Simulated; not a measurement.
**TiCuS2: density, localisation and related maps**

```
Ti S Cu
1.0
     3.41214    0.00000    0.00000
    -1.70607    2.95500    0.00000
     0.00000    0.00000    5.80852
Ti S Cu
1 2 1
Cartesian
  0.0000 0.0000 0.0000
  0.0000 1.9700 1.4660
  1.7061 0.9850 4.3425
  0.0000 0.0000 2.9043
```

Space group P-3m1; computed without spin polarisation.

The calculation used DFT PBE+D3(BJ), scalar-relativistic, plane waves, PAW.

In a PAW calculation such maps are meaningful between the atoms, not at the nuclei.

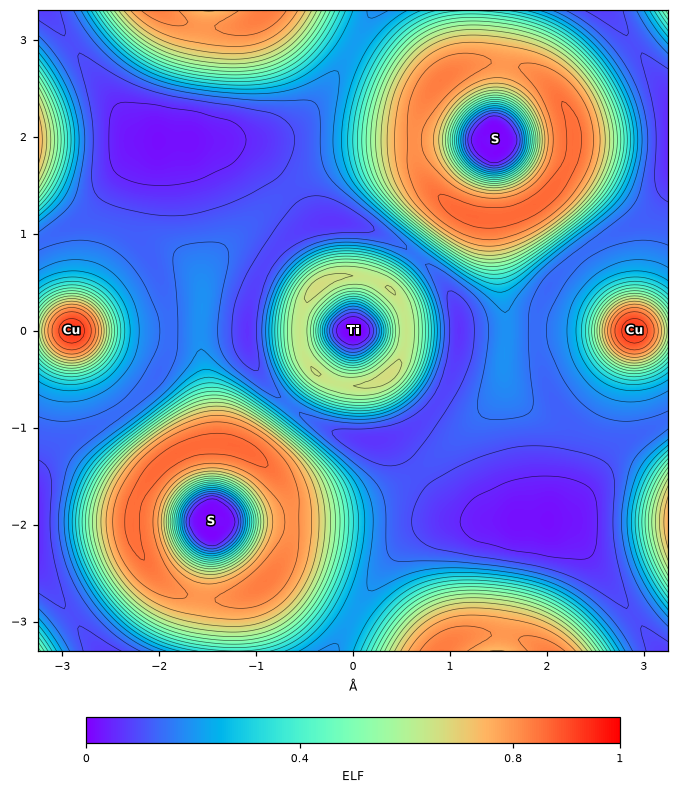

Figure 1. ELF on the (110) plane of the conventional cell.

**Read the bonding off the picture.**

- Atoms in the plane: Ti, S and Cu.
- Cu–S (2.44 Å): the ELF peaks at about 0.85 in the valence shell of S, 0.8 Å from its nucleus, and is about 0.35 at the midpoint.
- Ti–S (2.46 Å): the ELF peaks at about 0.85 in the valence shell of S, 0.8 Å from its nucleus, and is about 0.40 at the midpoint.
- The features right at Ti and Cu lie inside the PAW spheres, where the map follows smoothed inner orbitals and isn't to be read closely.

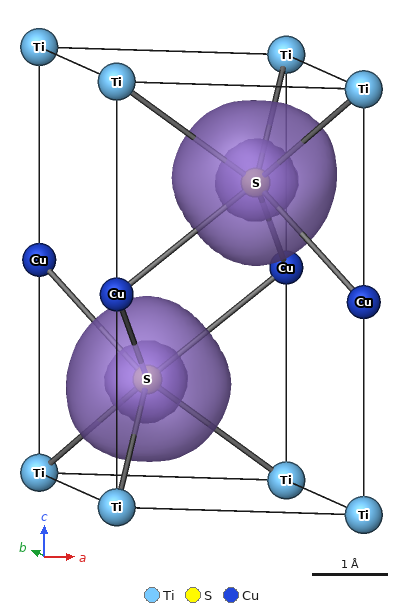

Figure 2. Isosurface of the electron localisation function at 0.7 (purple), seen slightly off an axis. Core shells and regions of very low density are left out. Sticks mark near contacts.

**Describe the localisation domains.**

The surface consists of two regions wrapped around S (the valence shell of each), counted in one cell of 4 atoms. Any copies at cell faces, edges or corners count once.

**Metal or insulator at this level of theory?**

It has no gap at the Fermi level in this calculation; for some compounds with open d or f shells that is a failure of the functional, or of the magnetic order tried, and not a property.

The PBE+D3(BJ) cell relaxation behind this (4 atoms in its input) needed 7.2 s on 2 threads of Intel Xeon 6975P-C (Granite Rapids), with a peak memory of 0.53 GiB. The command was `dft run input.yaml --threads 2 --pin off --max-ram 5120MiB --backend cpu --events-out ev --progress --plain --runs-dir out`. The host was shared, and the program was a development build.
